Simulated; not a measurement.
A series of calculations on TaC

Part 1: Relaxation

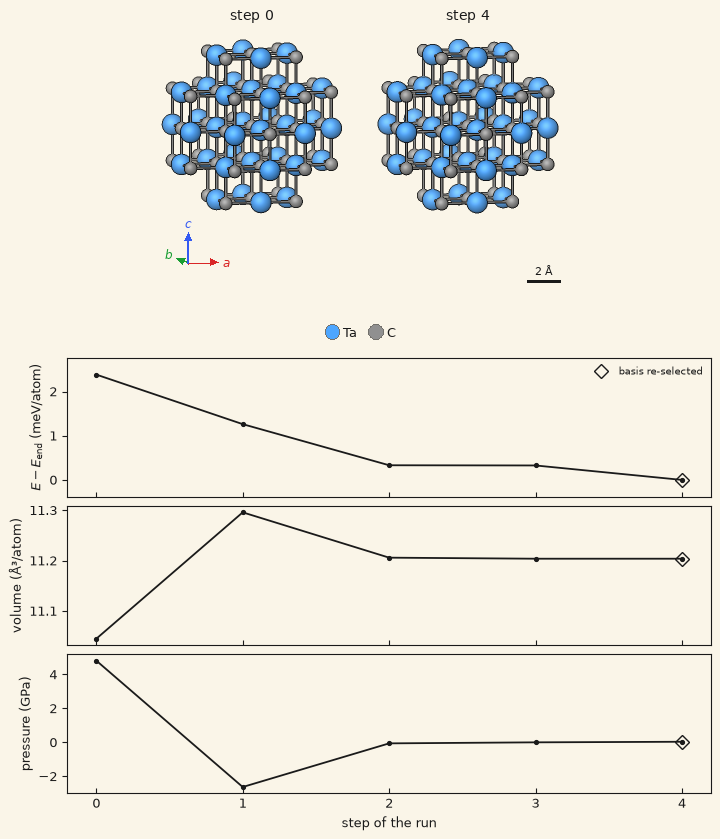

First and last geometry of a relaxation of crystalline TaC (set up in Fm-3m), with the history of the run. A ball-and-stick model of the conventional cell (4 times the calculation's cell), seen slightly off an axis. Lengths and directions refer to the drawn axes.

Method: DFT PBE, scalar-relativistic, plane waves, PAW.

Input
```yaml
crystal:
  lattice:
    - [0.0, 2.227, 2.227]
    - [2.227, 0.0, 2.227]
    - [2.227, 2.227, 0.0]
  atoms:
    - { symbol: Ta, position: [0.0, 0.0, 0.0] }
    - { symbol: C, position: [0.5, 0.5, 0.5] }
basis:
  ecutwfc: 420
kpoints:
  mp_grid: { grid: [16, 16, 16] }
hamiltonian:
  xc: pbe
scf:
  occupations: { method: gaussian, width: 0.1 }
output:
  forces: true
  stress: true
  eigenvalues: true
relax:
  adjacent_minimum: "off"
  f_tol: 0.005
  max_steps: 80
  cell: { stress_tol: 0.05 }
```

Launched with:
```bash
dft run input.yaml --threads 1 --pin off --max-ram 2560MiB --backend cpu --events-out ev --progress --plain --runs-dir out
```

Question: Did the run converge, and what did it change?

Answer: It converged. No atom moves by more than 0.005 Å relative to the cell. Cell: a = b = c 4.454 → 4.475 Å (+0.5 %). Volume +1.4 %. Some distances before and after: Ta1–Ta1 3.149 → 3.164 Å, Ta1–C2 2.227 → 2.238 Å. The space group stays Fm-3m (No. 225). The energy falls by 2.4 meV per atom in 3 accepted moves (4 points after the start). All forces vanish by symmetry, so only the cell relaxes. The pressure goes from 4.81 to 0.03 GPa. At 1 point the geometry stayed and the basis and grid were re-selected for the new cell (energy shift of 0.3 meV per atom at most each time). The run took 13 s on 1 thread of Oxide Virtual Turin-like Processor (Zen 5), with other jobs on the host, peak memory 0.4 GiB.

Part 2: Relaxation

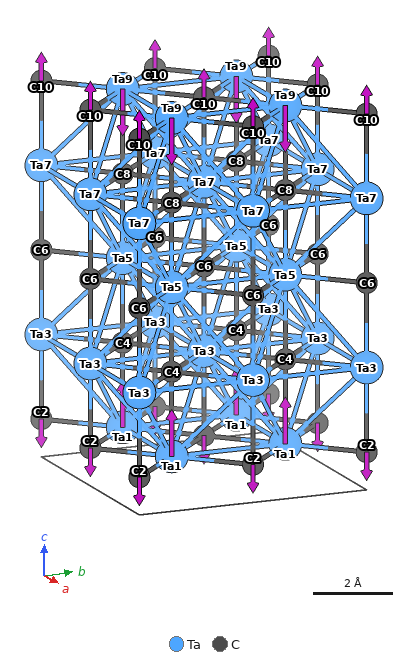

A relaxation of a slab of composition TaC (cut from the Fm-3m phase). The starting structure is drawn; purple arrows show the displacements, magnified 10 times.

A ball-and-stick model of the 2 × 2 repeat of the cell, outlined in the plane, without the vacuum, seen slightly off an axis.

Case: (1 0 0) slab, atoms relaxed. The slab is the (1 0 0) face of TaC.

Computed with an electronic-structure code, DFT PBE, scalar-relativistic, plane waves, PAW. Set-up: plane-wave cutoff 420 eV; k-point mesh 11 × 11 × 1; occupations gaussian; smearing width 0.1 eV; no spin polarisation; dipole correction; atoms relaxed in a fixed cell; force threshold 0.02 eV/Å; at most 60 steps.

Question: What happened in the run?

Answer: After 4 geometry steps the energy has fallen by 0.480 eV per cell of the calculation. Largest force component: 2.6 eV/Å at the start, 0.013 eV/Å at the end. The largest moves relative to the structure's centre, 0.13 Å, are those of Ta1 and Ta9. Ta1 goes along the normal (+c). Largest moves by element: Ta 0.13 Å, C 0.08 Å. The lattice vectors keep their values. Near-neighbour distances that change, for instance: C8–Ta9 2.238 → 2.110 Å, Ta1–Ta3 3.164 → 3.079 Å, C2–Ta3 2.238 → 2.319 Å, Ta1–C2 2.238 → 2.247 Å. Bond angles that change, for instance: Ta9–C10–Ta9 180.0° → 169.6°, Ta7–C10–Ta9 90.0° → 84.8°.

Part 3: A change

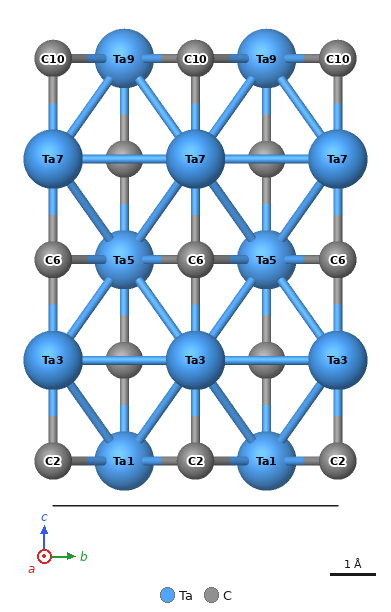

Reference structure: a (1 0 0) slab of TaC as cut from the relaxed bulk. The picture is a ball-and-stick view of the 2 × 2 repeat of the cell, outlined in the plane, without the vacuum, seen along the a axis.

All numbers below come from DFT PBE, scalar-relativistic, plane waves, PAW. Settings: plane-wave cutoff 420 eV; occupations gaussian; smearing width 0.1 eV; no spin polarisation. The k-mesh is chosen for each cell (11×11×15, 11×11×1).

Change: The atoms of the slab are relaxed at the bulk's in-plane cell.

The input:
```yaml
crystal:
  lattice:
    - [3.1644852942, 0.0, 0.0]
    - [0.0, 3.1644852942, 0.0]
    - [0.0, 0.0, 23.9505160421]
  atoms:
    - { symbol: Ta, position: [0.5, 0.5, 0.3131456536] }
    - { symbol: C, position: [0.0, 0.0, 0.3131456536] }
    - { symbol: Ta, position: [0.0, 0.0, 0.4065728268] }
    - { symbol: C, position: [0.5, 0.5, 0.4065728268] }
    - { symbol: Ta, position: [0.5, 0.5, 0.5] }
    - { symbol: C, position: [0.0, 0.0, 0.5] }
    - { symbol: Ta, position: [0.0, 0.0, 0.5934271732] }
    - { symbol: C, position: [0.5, 0.5, 0.5934271732] }
    - { symbol: Ta, position: [0.5, 0.5, 0.6868543464] }
    - { symbol: C, position: [0.0, 0.0, 0.6868543464] }
basis:
  ecutwfc: 420
kpoints:
  mp_grid: { grid: [11, 11, 1] }
hamiltonian:
  xc: pbe
scf:
  occupations: { method: gaussian, width: 0.1 }
output:
  forces: true
  eigenvalues: true
  write_density: true
  write_potential: true
  elf: true
  volumetric_format: npy
relax:
  adjacent_minimum: "off"
  f_tol: 0.02
  max_steps: 60
efield:
  axis: 3
  dipole_correction: true
  ramp_width: 0.04
```

Launched with:
```bash
dft run input.yaml --threads 1 --pin off --max-ram 2560MiB --backend cpu --events-out ev --progress --plain --runs-dir out
```

### Predict the response.

The surface energy (mean of the two faces) falls from 1.95 to 1.56 J/m². The top spacing, between the TaC and TaC planes, goes from 2.24 to 2.21 Å (−1.0 %), the bottom one (TaC to TaC) from 2.24 to 2.21 Å (−1.0 %). The top plane rumples by 0.20 Å. The cell doesn't change. The largest moves relative to the structure's centre, 0.13 Å, are those of Ta1 and Ta9. Ta1 goes along the normal (+c). Largest moves by element: Ta 0.13 Å, C 0.08 Å. Near-neighbour distances before and after: C–Ta 2.238 → 2.110 to 2.319 Å, Ta–Ta 3.164 → 3.079 to 3.164 Å.

Drawn alike, the variant:

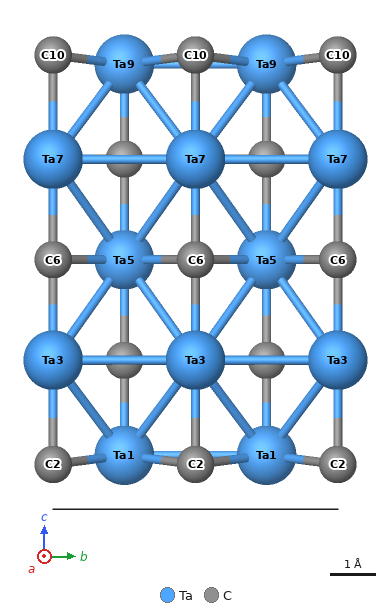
